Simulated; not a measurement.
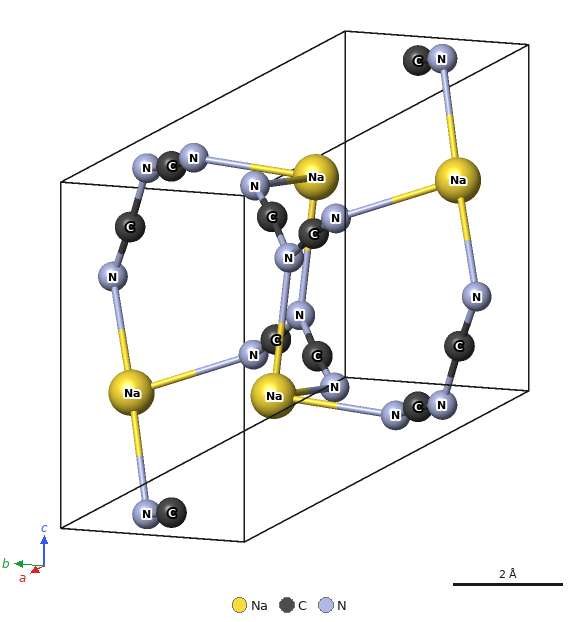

Ball-and-stick representation of a periodic structure, projected from a general direction. Thin lines show the conventional unit cell, with boundary atoms drawn in all their periodic places.

Sticks mark C–N up to 1.71 Å, N–Na up to 3.08 Å (cut-off distances).

The composition is NaC2N3.

> What is C bonded to?

Each C has two N in a nearly linear arrangement at about 1.2 to 1.3 Å.

> Does the bonding give isolated units, chains, sheets or a framework?

With all bonds counted the structure is a three-dimensional framework. Leaving out the bonds to Na, what remains is separate C2N3 groups.

Starting structure: a structure as deposited in the Crystallography Open Database. The atoms were relaxed in a fixed cell with the program, DFT, PBE, plane-wave PAW, scalar-relativistic.

Run time: the run behind this (24 atoms in its input) took 45 s (wall time) on 4 threads (processor not recorded). The program was a development build.
